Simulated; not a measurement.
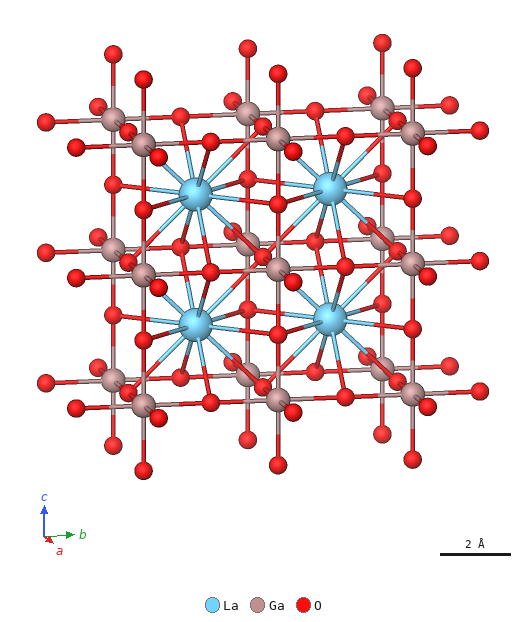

The structure as given in the input (ball-and-stick view of the cell of the calculation, repeated 1 × 2 × 2, seen slightly off an axis; bonded neighbours outside the cell are drawn too). An atom can appear more than once, as a periodic image.

**LaGaO3: band-structure calculation (part 1 of 2)**

- system: LaGaO3 (5 atoms in the cell)
- method: DFT, HSE06, plane waves, PAW, no spin polarisation (unnamed code)

The structure derives from a Materials Project entry. The geometry comes from this level: r2SCAN (a point of a series of strains). It belongs to a series of runs on one base structure; here: epitaxial_xy strain +2.2%.

Log:
```
Warning: output.stress: scf.convergence.dr2_threshold = 1e-7 eV (the SCF's general default) is looser than the 5e-10 eV advised for a printed stress (1e-10 eV for each atom of the cell: 5). What an SCF threshold leaves in a stress goes as its square root, and in the free energy as the threshold itself, and one threshold admits the most on a small cell: of the crystals measured, under no hybrid functional and no lock of the moments, on runs that ended without the residual-converged pass, on stresses that held no estimate of that error, the worst erred by over 100 MPa in a component at 1e-7 eV an atom and by under 5 at 1e-10. Set scf.convergence.dr2_threshold to 5e-10 eV or tighter. The threshold is an SCF's pass mark: one that does not reach it within its budget of iterations ends unconverged, or closes short of it on a stop that the run arms, and scf.convergence.dr2_threshold's page says what that costs each kind of run
Warning: output.stress: scf.exx.energy_threshold = 1e-6 eV is looser than the 5e-8 eV advised for a stress under a hybrid functional (1e-8 eV for each atom of the cell: 5). Every SCF of the exchange loop can meet its threshold on dr2 while the loop round them stops early: no threshold on dr2 bounds what that leaves in the stress. Set scf.exx.energy_threshold to 5e-8 eV or tighter. The threshold is the loop's pass mark: a loop that does not reach it within its budget of cycles ends unconverged, and scf.exx.energy_threshold's page has the law
scf.n_extra_bands = 5 over 21 filled bands (N_el = 42.0): the run solves 26 bands
Engine: dft, aarch64-unknown-linux-gnu
Pseudopotentials: kind: paw
Pseudopotential: La, paw, valence charge 11, recommended cutoff 420 eV (normal), La.paw
Pseudopotential: Ga, paw, valence charge 13, recommended cutoff 420 eV (normal), Ga.paw
Pseudopotential: O, paw, valence charge 6, recommended cutoff 420 eV (normal), O.paw
Functional definition: HSE06
  parameter a = 0.25
  parameter omega = 0.11/bohr
  exchange = pbe_x - a*pbe_x_sr(omega) + a*exact_x_sr(omega)
  correlation = pbe_c
davidson cushion auto → on  (no smearing: the cushion is to keep the highest requested band from converging to the state above it; pin scf.eigensolver.cushion to override)
Crystal: 5 atoms, lattice volume = 59.991 Å³
Basis set: ecut = 420 eV, 1189 PW (Γ), exchange–correlation on 54×54×54 points (8 copies of the dense FFT grid, shifted against one another)
Bands: 26, of which v1, the nominal top of the filled ones, is band 21 counted from 1 (20 counted from 0)
Symmetry: 16 space group operations
Space group: P4/mmm (ITA 123), of the structure as read, at distance tolerance 3.9e-5 Å
k-points: 18 of 64
Non-local potential: La, projectors of the file, l = 0: 3, l = 1: 2, l = 2: 2, l = 3: 3
Non-local potential: Ga, projectors of the file, l = 0: 2, l = 1: 2, l = 2: 3, l = 3: 1
Non-local potential: O, projectors of the file, l = 0: 2, l = 1: 2, l = 2: 1
PAW form: soft (Blöchl's): semilocal exchange-correlation on the pseudo side does not see the compensation charge
PAW frozen core: La, regenerated for the run's functional, and the local potential with it (the file was generated under x = pbe(κ = 0.804, μ = 0.2195149727645171), c = pbe(β = 0.06672455060314922))
PAW frozen core: Ga, regenerated for the run's functional, and the local potential with it (the file was generated under x = pbe(κ = 0.804, μ = 0.2195149727645171), c = pbe(β = 0.06672455060314922))
PAW frozen core: O, regenerated for the run's functional, and the local potential with it (the file was generated under x = pbe(κ = 0.804, μ = 0.2195149727645171), c = pbe(β = 0.06672455060314922))
PAW one-centre angular grid: La, 590 points (default); XC on 64 Gauss nodes
PAW one-centre angular grid: Ga, 590 points (default); XC on 64 Gauss nodes
PAW one-centre angular grid: O, 110 points (default); XC on 96 Gauss nodes
Initial density: superposition of atomic densities (neutral atoms: chi_scale 0, normalization atom), corrected by the library's trained network
Initial wavefunctions: pseudopotential atomic-orbital guess
Functional: x = pbe(κ = 0.804, μ = 0.2195149727645171), c = pbe(β = 0.06672455060314922), warm-up for x = pbe(κ = 0.804, μ = 0.2195149727645171) + 0.25 (exact − pbe) at short range (hse, ω = 0.20786987370883472 Å⁻¹), c = pbe(β = 0.06672455060314922); HSE06 as pw.x's `hse` composes it (authors' and Libxc's form: `xc: wpbeh`)
SCF iter   1: F=—  HF=-11740.923208 eV  |F-HF|=—  |Δ(HF+E_count)|=         —  Δρ=2.36e-3  dr2=2.05e-3  ethr=1.77e-3  ⟨swp⟩=5.0  Hψ=2197  notcnv=0
preconditioner: auto → none  [insulator: Δε(μ)=3.017 eV  Ē_g=13.817 eV  n_scr=18 (ndim 8)  ℏωp=31.1 eV  f_vac=0.000]
SCF iter   2: F=-11740.924996 eV  HF=-11740.925143 eV  |F-HF|=1.46e-4  |Δ(HF+E_count)|=   1.93e-3  Δρ=1.29e-3  dr2=4.86e-4  ethr=4.87e-6  ⟨swp⟩=4.3  Hψ=1790  notcnv=0
SCF 1 stopped early in 2 iterations: F = -11740.924996 eV  dr2 = 4.86e-4
  greatest PAW one-centre occupation: 0.998 electrons in one spin orbital (limit 2), on the Ga atom at site 1 (counted from 0), in its partial waves of l = 2
Initial density: handed on by an earlier stage of this run
Initial wavefunctions: those handed on with the density
Functional: x = pbe(κ = 0.804, μ = 0.2195149727645171) + 0.25 (exact − pbe) at short range (hse, ω = 0.20786987370883472 Å⁻¹), c = pbe(β = 0.06672455060314922); HSE06 as pw.x's `hse` composes it (authors' and Libxc's form: `xc: wpbeh`)
Exchange kernel: α = 0.2500, screened, ω = 0.2079 Å⁻¹, Wigner–Seitz truncation, v(0) = 1032.6290 eV·Å³, q-mesh 4×4×4, nearest image of the exchange supercell L = 15.27 Å, pair-density grid 24×24×20, without the augmentation charges, whose exchange is taken in its separable form by FFT convolution over the k-point mesh (sized by the pseudopotential files, 27×27×27 at the most), smooth part of the exact exchange by density-matrix convolution
Frozen-core exchange: fock
SCF iter   1: F=—  HF=-11745.679066 eV  |F-HF|=—  |Δ(HF+E_count)|=         —  Δρ=1.44e-2  dr2=1.57e-1  ethr=1.16e-5  ⟨swp⟩=9.6  Hψ=2656  notcnv=0
preconditioner: auto → none  [insulator: Δε(μ)=4.673 eV  Ē_g=17.245 eV  n_scr=18 (ndim 8)  ℏωp=30.3 eV  f_vac=0.000]
SCF iter   2: F=—  HF=-11745.621509 eV  |F-HF|=—  |Δ(HF+E_count)|=   5.76e-2  Δρ=8.37e-3  dr2=2.10e-2  ethr=1.16e-5  ⟨swp⟩=6.6  Hψ=2142  notcnv=0  defer=5
SCF iter   3: F=—  HF=-11745.648046 eV  |F-HF|=—  |Δ(HF+E_count)|=   2.65e-2  Δρ=3.97e-3  dr2=6.55e-3  ethr=1.16e-5  ⟨swp⟩=4.8  Hψ=1768  notcnv=0
SCF iter   4: F=—  HF=-11745.646203 eV  |F-HF|=—  |Δ(HF+E_count)|=   1.84e-3  Δρ=1.63e-3  dr2=8.21e-4  ethr=1.16e-5  ⟨swp⟩=4.0  Hψ=1285  notcnv=0
iter 5 solved again at ethr=9.58e-8 eV; its pass at ethr=1.38e-6 eV (dr2=4.03e-5 eV) is discarded
SCF iter   5: F=—  HF=-11745.646136 eV  |F-HF|=—  |Δ(HF+E_count)|=   6.64e-5  Δρ=2.90e-4  dr2=2.89e-4  ethr=9.58e-8  ⟨swp⟩=3.2  Hψ=2303  notcnv=0
SCF iter   6: F=—  HF=-11745.648454 eV  |F-HF|=—  |Δ(HF+E_count)|=   2.32e-3  Δρ=1.23e-3  dr2=8.20e-4  ethr=9.58e-8  ⟨swp⟩=6.4  Hψ=2090  notcnv=0  defer=4
SCF iter   7: F=—  HF=-11745.648211 eV  |F-HF|=—  |Δ(HF+E_count)|=   2.44e-4  Δρ=2.51e-4  dr2=4.37e-5  ethr=9.58e-8  ⟨swp⟩=5.1  Hψ=1848  notcnv=0
SCF iter   8: F=-11745.648189 eV  HF=-11745.648198 eV  |F-HF|=9.00e-6  |Δ(HF+E_count)|=   1.22e-5  Δρ=7.26e-5  dr2=8.39e-6  ethr=9.08e-8  ⟨swp⟩=3.8  Hψ=1308  notcnv=0
SCF 2 stopped early in 8 iterations: F = -11745.648189 eV  dr2 = 8.39e-6
hybrid outer 1: dexx = +3.654e-2 eV, tail = 1.54e-4 eV
Exchange kernel: α = 0.2500, screened, ω = 0.2079 Å⁻¹, Wigner–Seitz truncation, v(0) = 1032.6290 eV·Å³, q-mesh 4×4×4, nearest image of the exchange supercell L = 15.27 Å, pair-density grid 24×24×20, without the augmentation charges, whose exchange is taken in its separable form by FFT convolution over the k-point mesh (sized by the pseudopotential files, 27×27×27 at the most), smooth part of the exact exchange by density-matrix convolution
Frozen-core exchange: fock
SCF iter   1: F=—  HF=-11745.646302 eV  |F-HF|=—  |Δ(HF+E_count)|=         —  Δρ=1.07e-4  dr2=8.54e-6  ethr=1.83e-6  ⟨swp⟩=4.7  Hψ=1216  notcnv=0
preconditioner: auto → none  [insulator: Δε(μ)=4.335 eV  Ē_g=16.462 eV  n_scr=18 (ndim 8)  ℏωp=30.3 eV  f_vac=0.000]
SCF iter   2: F=—  HF=-11745.646302 eV  |F-HF|=—  |Δ(HF+E_count)|=   8.25e-7  Δρ=2.74e-5  dr2=5.61e-7  ethr=1.68e-8  ⟨swp⟩=4.8  Hψ=1784  notcnv=0
SCF iter   3: F=—  HF=-11745.646305 eV  |F-HF|=—  |Δ(HF+E_count)|=   2.82e-6  Δρ=1.61e-5  dr2=9.72e-8  ethr=4.94e-10  ⟨swp⟩=6.1  Hψ=1832  notcnv=0  defer=8
SCF iter   4: F=-11745.646305 eV  HF=-11745.646305 eV  |F-HF|=1.85e-9  |Δ(HF+E_count)|=   2.80e-8  Δρ=4.23e-6  dr2=8.75e-9  ethr=2.04e-10  ⟨swp⟩=4.0  Hψ=1313  notcnv=0  defer=2
SCF 3 converged in 4 iterations: F = -11745.646305 eV  dr2 = 8.75e-9
  Residual-converged pass: ⟨swp⟩=3.0  Hψ=1314  notcnv=0  max |occ|·‖R‖ = 2.4e-6 eV (tolerance 2.4e-6 eV)  dr2=8.77e-9  dr2_onsite=1.62e-9  max |Δocc| = 0.0e0
```

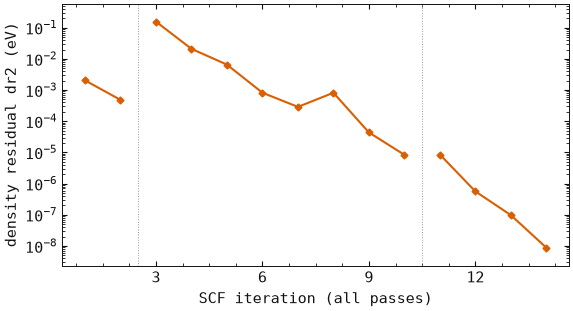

Convergence of the self-consistent field: density residual dr2 against the SCF iteration. The run starts with a semilocal functional; after that each stretch between dotted lines is one SCF of the hybrid functional between two exact rebuilds of the exchange operator by the outer loop. Early passes are stopped at a loose threshold. The passes take 2, 8 and 4 iterations.

```
hybrid outer 2: dexx = +2.941e-6 eV, tail = 6.10e-8 eV, Δε = 4.43e-3 eV (about 1.20e-4 eV left of the loop's levels)
the search or the solves at the SCF's close seem to have found levels that the self-consistency loop had missed (the run counts 11). By its estimate they hold under 1e-12 electrons; where the run keeps them, the occupations were computed again with them
NSCF: frozen V_eff on 4 k-points
hybrid SCF converged: 2 outer / 12 inner (+2 warm-up), last move |dexx| = 2.94e-6 eV, tail = 6.10e-8 eV
Stability not checked: this state was not tested for a lower state beside it, because the functional holds exact exchange (a hybrid, or Hartree-Fock), whose exchange loop this test does not read (fock_operator; see scf.lower_state_search)
Free energy (F): -11745.646305 eV
Frozen-core exchange: fock
Harris-Foulkes:  -11745.646305 eV  (|F-HF|=1.85e-9)
Internal energy: -11745.646305 eV  (E = F + TS)
E sigma→0 (E₀):  -11745.646305 eV
Fermi energy:    10.266440 eV
--- Per-component energies (eV) ---
  E_band       = -24.283701
  E_kinetic    = 836.497781
  E_local      = -3030.331035  (includes V_loc(G=0)·N_el)
  E_nonlocal   = 670.592905
  E_hartree    = 1340.533742
  E_xc         = -345.742762
  E_vxc        = -390.065799  (∫ρ·V_xc dr)
  E_exx        = -129.231567  (= α·E_x^exact, valence–valence)
  E_paw        = -7851.846212  (= ΣΔE_a)
  E_vpaw       = -533.589626  (= ΣTr[D̂ρ^β])
  E_aug_tail   = 0.007166  (compensation charges beyond the density's cutoff)
  E_ewald      = -3235.988535
  E_core_change = -0.137796  (= ΣΔE_core)
  E_smearing   = -0.000000  (= −TS)
  E_closure    = 0.000008  (closes the sum)
  Σ components = -11745.646305   (vs F -11745.646305, Δ=0.00e0)
--- Forces (eV/Å), atoms counted from 1 ---
  atom   1  La    -0.00000000    -0.00000000    -0.00000000
  atom   2  Ga     0.00000000     0.00000000     0.00000000
  atom   3  O      0.00000000    -0.00000000     0.00000000
  atom   4  O     -0.00000000     0.00000000     0.00000000
  atom   5  O     -0.00000000    -0.00000000    -0.00000000
  max |Σ_I F_I| component: 3.47e-29 eV/Å
--- Stress (GPa, compression-positive) ---
       -8.372414       0.000000       0.000000
        0.000000      -8.372414       0.000000
        0.000000       0.000000      -1.046796
  P = ⅓ Tr σ = -5.9305 GPa (-59.305 kbar)
--- Band table (eV; the first three rows and the last of 18) ---
  k-point 0: bands = ["-22.6199", "-9.3590", "-8.0517", "-7.9371", "-5.0225", "-5.0225", "-4.9429", "-4.1175", "-4.0895", "-4.0895", "-3.2182", "-2.9809", "5.4739", "5.5566", "5.5566", "8.8116", "8.8116", "8.8435", "9.8594", "9.9429", "9.9429", "14.6028", "15.1099", "15.4991", "17.2214", "17.2344"]
  k-point 1: bands = ["-22.5804", "-9.3728", "-8.1689", "-7.9111", "-4.9743", "-4.9743", "-4.7040", "-4.1165", "-4.0718", "-4.0718", "-3.4928", "-3.2109", "5.5271", "5.5271", "5.7440", "8.1678", "8.5465", "8.5465", "8.7665", "9.5817", "9.5817", "15.6898", "16.2731", "17.0949", "17.2753", "17.3299"]
  k-point 2: bands = ["-22.5403", "-9.5246", "-8.0231", "-7.8848", "-4.9298", "-4.9298", "-4.6727", "-4.1156", "-4.0471", "-4.0471", "-3.9098", "-3.2035", "5.4192", "5.4192", "6.2818", "7.6245", "7.6261", "8.7163", "8.7163", "8.9387", "8.9387", "16.8365", "17.0629", "17.2244", "17.3337", "17.3337"]
  k-point 17: bands = ["-22.4534", "-8.0325", "-7.8969", "-7.8969", "-5.6621", "-5.5178", "-5.5178", "-4.5524", "-4.4880", "-4.0582", "-4.0318", "-4.0318", "1.6497", "7.8007", "7.8007", "8.0151", "9.9969", "10.0398", "10.1650", "10.2664", "10.2664", "16.5947", "16.6350", "16.6350", "17.0288", "17.1159"]
```

Cost: the HSE06 single point behind this (5 atoms in its input) took 41 s on 4 threads of Arm Neoverse V1, with a peak memory of 1.3 GiB. Command: `dft run input.yaml --threads 4 --pin off --max-ram 4608MiB --backend cpu --events-out ev --progress --plain --runs-dir out`. The host was shared, so the time is rough. The unnamed code was a development build.
